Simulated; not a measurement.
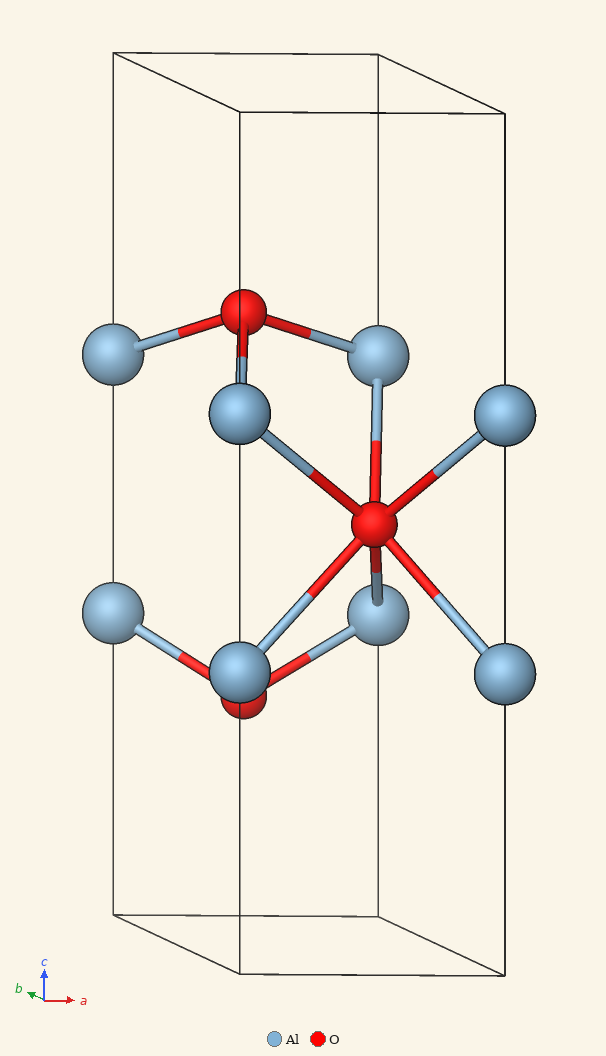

An orthographic ball-and-stick view of the structure, from the side at a slight tilt. The frame is the simulation cell; atoms at its boundary are shown with their periodic copies.

Al2O3, a = 3.00 Å, b = 3.00 Å, c = 10.08 Å, α = 90.00°, β = 90.00°, γ = 120.00°.

Electronic-structure method: DFT r2SCAN, scalar-relativistic, plane waves, PAW. Parameters: wavefunction cutoff 500 eV, a 12×12×4 mesh of k-points, Gaussian smearing of 0.05 eV, no spin polarisation.

**Predict the gap.**

An insulator at this level, with a gap of 4.57 eV on the k-mesh (the true edges may lie between mesh points, so the gap can be somewhat smaller).

Source of the structure: a structure listed in the Materials Project. The cell was then strained or its atoms displaced on purpose. A calculation with the program used it as input.

At this level of theory the cell isn't at rest (stretched, at -19 GPa and force components up to 2.0 eV/Å), so its distances can differ from those at equilibrium, the more so the softer the solid.

Cost: the r2SCAN single point behind this (5 atoms in its input) took 30 s on one thread of virtual AMD Turin (Zen 5), with a peak memory of 0.57 GiB. Command: `dft run input.yaml --threads 1 --pin off --max-ram 2560MiB --backend cpu --events-out ev --progress --plain --runs-dir out`. The host was shared with other jobs. The program was a development build.
